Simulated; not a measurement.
# GeSe2: tests of the settings

This session on GeSe2 sets out to test the SCF method.

Computed with an electronic-structure code (DFT PBE, scalar-relativistic, plane waves, PAW, unless a step's input says otherwise).

1 further run of the same task is left out (set aside as unsound or not needed).

## Step 1: Starting point

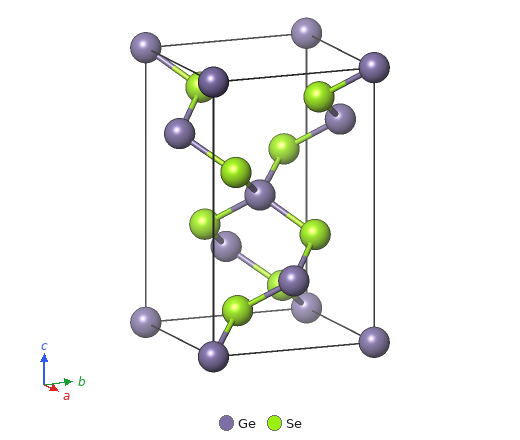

Start, viewed slightly off an axis; germanium purple, selenium green. Atoms on the faces are drawn again on the opposite ones. The cell drawn here is the conventional one.

As a file:

```cif
data_structure
_symmetry_space_group_name_H-M 'P 1'
_symmetry_Int_Tables_number 1
_cell_length_a 6.3659
_cell_length_b 6.3659
_cell_length_c 6.3659
_cell_angle_alpha 124.413
_cell_angle_beta 124.413
_cell_angle_gamma 82.513
_cell_volume 168.66
loop_
_atom_site_label
_atom_site_type_symbol
_atom_site_fract_x
_atom_site_fract_y
_atom_site_fract_z
_atom_site_occupancy
Ge1 Ge 0.75000 0.25000 0.50000 1
Ge2 Ge 0.00000 0.00000 0.00000 1
Se1 Se 0.63704 0.62500 0.51204 1
Se2 Se 0.37500 0.88704 0.01204 1
Se3 Se 0.87500 0.36296 0.98796 1
Se4 Se 0.11296 0.12500 0.48796 1
```

Source of the structure: the Materials Project (structure only). It is taken as it stands there.

## Step 2: The base run, which the others are set against

input.yaml reads:

```yaml
crystal:
  lattice:
    - [-2.9683150457, 2.9683150457, 4.7856540259]
    - [2.9683150457, -2.9683150457, 4.7856540259]
    - [2.9683150457, 2.9683150457, -4.7856540259]
  atoms:
    - { symbol: Ge, position: [0.75, 0.25, 0.5] }
    - { symbol: Ge, position: [0.0, 0.0, 0.0] }
    - { symbol: Se, position: [0.63704322, 0.625, 0.51204322] }
    - { symbol: Se, position: [0.375, 0.88704322, 0.01204322] }
    - { symbol: Se, position: [0.875, 0.36295678, 0.98795678] }
    - { symbol: Se, position: [0.11295678, 0.125, 0.48795678] }
basis:
  ecutwfc: 420
kpoints:
  mp_grid: { grid: [6, 6, 6] }
hamiltonian:
  xc: pbe
scf:
  occupations: { method: gaussian, width: 0.02 }
output:
  forces: true
  stress: true
  eigenvalues: true
  populations: true
  write_density: true
  write_potential: true
  elf: true
  volumetric_format: npy
```

Its results, from an earlier run: -5077.9646 eV/atom at zero smearing, pressure 2.07 GPa, largest force 0.293 eV/Å, gap on the mesh 1.66 eV, in 7 SCF cycles and 29 s.

## Step 3: SCF method: broyden

Changes to input.yaml since step 2:

```diff
@@ -20,2 +20,6 @@
   occupations: { method: gaussian, width: 0.02 }
+  mixing: { algorithm: broyden }
+  max_iter: 120
+  lower_state_search: "off"
+  initial_density: { chi_scale: 0, normalization: atom }
 output:
@@ -24,6 +28 @@
   eigenvalues: true
-  populations: true
-  write_density: true
-  write_potential: true
-  elf: true
-  volumetric_format: npy
```

On the command line:

```
> dft run input.yaml --threads 1 --pin off --max-ram 2560MiB --backend cpu --events-out ev --progress --plain --runs-dir out
```

Standard output (excerpt; [...] marks lines left out):

```text
Warning: RAYON_NUM_THREADS=1 ignored (pool sized by the plan → 1); use --threads N
[...]
Pseudopotentials: kind: paw
Pseudopotential: Ge, paw, valence charge 14, recommended cutoff 420 eV (normal), Ge.paw
Pseudopotential: Se, paw, valence charge 16, recommended cutoff 420 eV (normal), Se.paw
Functional definition: PBE
[...]
Crystal: 6 atoms, lattice volume = 168.664 Å³
Basis set: ecut = 420 eV, 3283 PW (Γ), exchange–correlation on 90×90×90 points (8 copies of the dense FFT grid, shifted against one another)
Bands: 56, of which v1, the nominal top of the filled ones, is band 46 counted from 1 (45 counted from 0)
Symmetry: 8 space group operations
Space group: I-42d (ITA 122), of the structure as read, at distance tolerance 5.5e-5 Å
k-points: 30 of 216 (time reversal used)
[...]
SCF iter   1: F=—  HF=-30468.165848 eV  |F-HF|=—  |Δ(HF+E_count)|=         —  Δρ=3.13e-2  dr2=1.75e0  ethr=3.10e-3  ⟨swp⟩=6.3  Hψ=6196  notcnv=0
[...]
SCF iter   9: F=-30467.787787 eV  HF=-30467.787787 eV  |F-HF|=2.56e-8  |Δ(HF+E_count)|=   7.97e-7  Δρ=7.05e-6  dr2=4.48e-8  ethr=1.09e-10  ⟨swp⟩=8.2  Hψ=7031  notcnv=0
[...]
SCF converged after 9 iterations
Stability not checked: this state was not tested for a lower state beside it, because the mixer in use, unlike msr1, does not test its closes by its own steps (another_mixer; see scf.mixing.algorithm and scf.lower_state_search)
Free energy (F): -30467.787787 eV
[...]
E sigma→0 (E₀):  -30467.787787 eV
Fermi energy:    6.363637 eV
[...]
--- Forces (eV/Å), atoms counted from 1 ---
  atom   1  Ge     0.00000000     0.00000000    -0.00000000
  atom   2  Ge    -0.00000000     0.00000000    -0.00000000
  atom   3  Se     0.00000000    -0.29336490    -0.00000000
  atom   4  Se    -0.29336490     0.00000000     0.00000000
  atom   5  Se     0.29336490     0.00000000    -0.00000000
  atom   6  Se     0.00000000     0.29336490     0.00000000
[...]
--- Stress (GPa, compression-positive) ---
        2.240566       0.000000      -0.000000
        0.000000       2.240566       0.000000
       -0.000000       0.000000       1.714016
  P = ⅓ Tr σ = 2.0650 GPa (20.650 kbar)
--- Band table (eV; the first three rows and the last of 30) ---
[...]
```

It took 20 s on 1 thread of Arm Neoverse V2, shared host; peak memory 0.48 GiB.

Read-out: -5077.9646 eV/atom at zero smearing, pressure 2.07 GPa, largest force 0.293 eV/Å and a gap of 1.66 eV on the mesh.

## Step 4: SCF method set to msr1

Changes to input.yaml since step 3:

```diff
@@ -20,3 +20,3 @@
   occupations: { method: gaussian, width: 0.02 }
-  mixing: { algorithm: broyden }
+  mixing: { algorithm: msr1 }
   max_iter: 120
```

On the command line:

```
> dft run input.yaml --threads 1 --pin off --max-ram 2560MiB --backend cpu --events-out ev --progress --plain --runs-dir out
```

Standard output (excerpt; [...] marks lines left out):

```text
Warning: RAYON_NUM_THREADS=1 ignored (pool sized by the plan → 1); use --threads N
[...]
[... 4 set-up lines as earlier in the session ...]
[...]
Crystal: 6 atoms, lattice volume = 168.664 Å³
Basis set: ecut = 420 eV, 3283 PW (Γ), exchange–correlation on 90×90×90 points (8 copies of the dense FFT grid, shifted against one another)
Bands: 56, of which v1, the nominal top of the filled ones, is band 46 counted from 1 (45 counted from 0)
[... 2 set-up lines as earlier in the session ...]
k-points: 30 of 216 (time reversal used)
[...]
SCF iter   1: F=—  HF=-30468.165850 eV  |F-HF|=—  |Δ(HF+E_count)|=         —  Δρ=3.13e-2  dr2=1.75e0  ethr=3.10e-3  ⟨swp⟩=6.3  Hψ=6196  notcnv=0
[...]
SCF iter   9: F=-30467.787787 eV  HF=-30467.787787 eV  |F-HF|=1.24e-8  |Δ(HF+E_count)|=   3.96e-7  Δρ=1.58e-6  dr2=5.46e-9  ethr=1.09e-10  ⟨swp⟩=8.0  Hψ=6066  notcnv=0
[...]
SCF converged after 9 iterations
Free energy (F): -30467.787787 eV
[...]
E sigma→0 (E₀):  -30467.787787 eV
Fermi energy:    6.363648 eV
[...]
--- Forces (eV/Å), atoms counted from 1 ---
  atom   1  Ge     0.00000000     0.00000000    -0.00000000
  atom   2  Ge    -0.00000000     0.00000000    -0.00000000
  atom   3  Se     0.00000000    -0.29335005    -0.00000000
  atom   4  Se    -0.29335005     0.00000000     0.00000000
  atom   5  Se     0.29335005    -0.00000000    -0.00000000
  atom   6  Se    -0.00000000     0.29335005     0.00000000
[...]
--- Stress (GPa, compression-positive) ---
        2.240512      -0.000000      -0.000000
       -0.000000       2.240512       0.000000
       -0.000000       0.000000       1.714052
  P = ⅓ Tr σ = 2.0650 GPa (20.650 kbar)
--- Band table (eV; the first three rows and the last of 30) ---
[...]
```

It took 20 s on 1 thread of Arm Neoverse V2, shared host; peak memory 0.48 GiB.

This run gives -5077.9646 eV/atom at zero smearing, pressure 2.07 GPa, largest force 0.293 eV/Å and a gap of 1.66 eV on the mesh.

## Step 5: SCF method set to direct-min

Changes to input.yaml since step 4:

```diff
@@ -20,6 +20,3 @@
   occupations: { method: gaussian, width: 0.02 }
-  mixing: { algorithm: msr1 }
-  max_iter: 120
-  lower_state_search: "off"
-  initial_density: { chi_scale: 0, normalization: atom }
+  algorithm: direct_min
 output:
```

On the command line:

```
> dft run input.yaml --threads 1 --pin off --max-ram 2560MiB --backend cpu --events-out ev --progress --plain --runs-dir out
```

Standard output:

```text
Warning: RAYON_NUM_THREADS=1 ignored (pool sized by the plan → 1); use --threads N
Engine: dft, aarch64-unknown-linux-gnu
[... 4 set-up lines as earlier in the session ...]
  parameter kappa = 0.804
  parameter beta = 0.06672455060314922
  exchange = pbe_x(kappa = kappa, mu = beta*pi^2/3)
  correlation = pbe_c(beta = beta)
Crystal: 6 atoms, lattice volume = 168.664 Å³
Basis set: ecut = 420 eV, 3283 PW (Γ), exchange–correlation on 90×90×90 points (8 copies of the dense FFT grid, shifted against one another)
Bands: 56, of which v1, the nominal top of the filled ones, is band 46 counted from 1 (45 counted from 0)
[... 2 set-up lines as earlier in the session ...]
k-points: 30 of 216 (time reversal used)
Non-local potential: Ge, projectors of the file, l = 0: 2, l = 1: 2, l = 2: 3, l = 3: 1
Non-local potential: Se, projectors of the file, l = 0: 2, l = 1: 2, l = 2: 3, l = 3: 1
PAW form: soft (Blöchl's): semilocal exchange-correlation on the pseudo side does not see the compensation charge
PAW one-centre angular grid: Ge, 590 points (default); XC on 64 Gauss nodes
PAW one-centre angular grid: Se, 590 points (default); XC on 64 Gauss nodes
Initial density: superposition of atomic densities (neutral atoms: chi_scale 0, normalization atom), corrected by the library's trained network
Initial wavefunctions: pseudopotential atomic-orbital guess
Functional: x = pbe(κ = 0.804, μ = 0.2195149727645171), c = pbe(β = 0.06672455060314922)
SCF iter   1: F=—  HF=-30467.786236 eV  |F-HF|=—  |Δ(HF+E_count)|=         —  Δρ=1.11e-3  dr2=1.95e-3  ethr=1.77e-3  ⟨swp⟩=7.9  Hψ=6536  notcnv=0
preconditioner: auto → Resta (q_TF=auto, 2.466 Å⁻¹)  ε∞=3.5  [insulator: Δε(μ)=1.664 eV  Ē_g=10.268 eV  σ=0.020 eV  W_gap=1.00  n_scr=50 (ndim 8)  ℏωp=16.2 eV  f_vac=0.147  D(μ)=0.00/eV (n_scr^D=0)  ε∞_Penn≈3.5]
SCF iter   2: F=—  HF=-30467.787884 eV  |F-HF|=—  |Δ(HF+E_count)|=   1.65e-3  Δρ=3.47e-4  dr2=3.01e-4  ethr=2.12e-6  ⟨swp⟩=4.2  Hψ=5360  notcnv=0  defer=2
iter 3 solved again at ethr=2.52e-8 eV; its pass at ethr=3.27e-7 eV (dr2=2.32e-5 eV) is discarded
SCF iter   3: F=—  HF=-30467.787797 eV  |F-HF|=—  |Δ(HF+E_count)|=   8.72e-5  Δρ=1.11e-4  dr2=2.51e-5  ethr=2.52e-8  ⟨swp⟩=3.3  Hψ=6844  notcnv=0
SCF iter   4: F=—  HF=-30467.787787 eV  |F-HF|=—  |Δ(HF+E_count)|=   9.41e-6  Δρ=8.64e-6  dr2=2.09e-7  ethr=2.52e-8  ⟨swp⟩=2.5  Hψ=3076  notcnv=0
SCF iter   5: F=-30467.787787 eV  HF=-30467.787787 eV  |F-HF|=4.48e-9  |Δ(HF+E_count)|=   9.64e-9  Δρ=1.14e-6  dr2=9.39e-10  ethr=2.27e-10  ⟨swp⟩=4.0  Hψ=4793  notcnv=0
SCF 1 converged in 5 iterations: F = -30467.787787 eV  dr2 = 9.39e-10
  Residual-converged pass: ⟨swp⟩=2.5  Hψ=3088  notcnv=0  max |occ|·‖R‖ = 6.7e-6 eV (tolerance 6.7e-6 eV)  dr2=9.98e-10  dr2_onsite=6.15e-9  max |Δocc| = 0.0e0
SCF converged after 5 iterations
Stability not checked: this state was not tested for a lower state beside it, because a direct minimisation reached the state, and no test of it is asked (direct_minimisation; see scf.lower_state_search)
Free energy (F): -30467.787787 eV
Harris-Foulkes:  -30467.787787 eV  (|F-HF|=4.48e-9)
Internal energy: -30467.787787 eV  (E = F + TS)
E sigma→0 (E₀):  -30467.787787 eV
Fermi energy:    6.363650 eV
--- Per-component energies (eV) ---
  E_band       = -2037.498478
  E_kinetic    = 694.126296
  E_local      = -16421.507971  (includes V_loc(G=0)·N_el)
  E_nonlocal   = -1542.822981
  E_hartree    = 7752.821230
  E_xc         = -566.186512
  E_vxc        = -519.384051  (∫ρ·V_xc dr)
  E_paw        = -11687.079979  (= ΣΔE_a)
  E_vpaw       = 246.449443  (= ΣTr[D̂ρ^β])
  E_aug_tail   = -0.001719  (compensation charges beyond the density's cutoff)
  E_ewald      = -8697.136150
  E_smearing   = -0.000000  (= −TS)
  E_closure    = 0.000000  (closes the sum)
  Σ components = -30467.787787   (vs F -30467.787787, Δ=0.00e0)
--- Forces (eV/Å), atoms counted from 1 ---
  atom   1  Ge     0.00000000     0.00000000    -0.00000000
  atom   2  Ge    -0.00000000     0.00000000    -0.00000000
  atom   3  Se     0.00000000    -0.29334804    -0.00000000
  atom   4  Se    -0.29334804     0.00000000     0.00000000
  atom   5  Se     0.29334804    -0.00000000    -0.00000000
  atom   6  Se    -0.00000000     0.29334804     0.00000000
  max |Σ_I F_I| component: 1.11e-16 eV/Å
--- Stress (GPa, compression-positive) ---
        2.240513      -0.000000      -0.000000
       -0.000000       2.240513       0.000000
       -0.000000       0.000000       1.714112
  P = ⅓ Tr σ = 2.0650 GPa (20.650 kbar)
--- Band table (eV; the first three rows and the last of 30) ---
  k-point 0: bands = ["-41.5513", "-41.5512", "-41.5511", "-41.5511", "-41.5509", "-41.5508", "-41.5507", "-41.5507", "-41.4035", "-41.4033", "-41.4033", "-41.4032", "-41.3471", "-41.3470", "-41.3469", "-41.3469", "-41.3173", "-41.3173", "-41.3172", "-41.3172", "-19.1771", "-19.1665", "-19.1665", "-19.1647", "-19.1530", "-19.1530", "-19.1329", "-19.1328", "-19.1288", "-19.1278", "-8.5847", "-6.6634", "-6.6634", "-6.2823", "-3.4821", "-0.3294", "1.0638", "1.0638", "1.8970", "2.2661", "3.7207", "3.7207", "3.7354", "5.1693", "5.1693", "5.5320", "7.3412", "8.0154", "8.1927", "10.0023", "10.0023", "10.5169", "12.2790", "12.3875", "12.3875", "13.4295"]
  k-point 1: bands = ["-41.5513", "-41.5512", "-41.5512", "-41.5511", "-41.5509", "-41.5509", "-41.5507", "-41.5507", "-41.4035", "-41.4033", "-41.4033", "-41.4032", "-41.3470", "-41.3470", "-41.3469", "-41.3469", "-41.3173", "-41.3173", "-41.3172", "-41.3172", "-19.1767", "-19.1683", "-19.1656", "-19.1630", "-19.1539", "-19.1538", "-19.1326", "-19.1323", "-19.1290", "-19.1280", "-8.4664", "-6.8348", "-6.6991", "-6.3446", "-3.2714", "-0.6638", "1.1598", "1.3837", "2.1024", "2.1773", "3.7444", "3.7761", "3.9567", "4.6438", "5.0850", "5.2364", "7.8081", "8.0924", "8.7108", "9.8175", "10.1014", "10.6065", "11.6776", "11.9124", "12.9709", "13.2987"]
  k-point 2: bands = ["-41.5513", "-41.5512", "-41.5511", "-41.5510", "-41.5510", "-41.5509", "-41.5507", "-41.5507", "-41.4034", "-41.4033", "-41.4033", "-41.4033", "-41.3470", "-41.3470", "-41.3470", "-41.3469", "-41.3173", "-41.3173", "-41.3172", "-41.3171", "-19.1754", "-19.1709", "-19.1631", "-19.1608", "-19.1562", "-19.1557", "-19.1318", "-19.1310", "-19.1298", "-19.1286", "-8.1392", "-7.2210", "-6.7445", "-6.5208", "-2.7531", "-1.3370", "1.5236", "1.8328", "1.9800", "2.5323", "3.3085", "3.8492", "4.4243", "4.6560", "4.9418", "5.0745", "7.7770", "7.8959", "9.1776", "9.8469", "10.0482", "10.4595", "10.8048", "12.1012", "12.7658", "13.1545"]
  k-point 29: bands = ["-41.5513", "-41.5513", "-41.5510", "-41.5510", "-41.5508", "-41.5508", "-41.5508", "-41.5508", "-41.4034", "-41.4034", "-41.4033", "-41.4033", "-41.3470", "-41.3470", "-41.3469", "-41.3469", "-41.3173", "-41.3173", "-41.3172", "-41.3172", "-19.1708", "-19.1708", "-19.1680", "-19.1680", "-19.1514", "-19.1514", "-19.1321", "-19.1321", "-19.1292", "-19.1292", "-7.6949", "-7.6949", "-6.7235", "-6.7235", "-1.9518", "-1.9518", "1.8243", "1.8243", "3.2779", "3.2779", "3.4257", "3.4257", "3.6260", "3.6260", "5.0865", "5.0865", "7.1955", "7.1955", "8.5189", "8.5189", "10.1677", "10.1677", "12.2321", "12.2321", "12.3286", "12.3286"]
```

Run time: 62 s. Hardware: 1 thread of Arm Neoverse V2, shared host; peak memory 0.81 GiB.

Read-out: -5077.9646 eV/atom at zero smearing, pressure 2.07 GPa, largest force 0.293 eV/Å and a gap of 1.66 eV on the mesh.

(Part 1 of 2 ends here.)
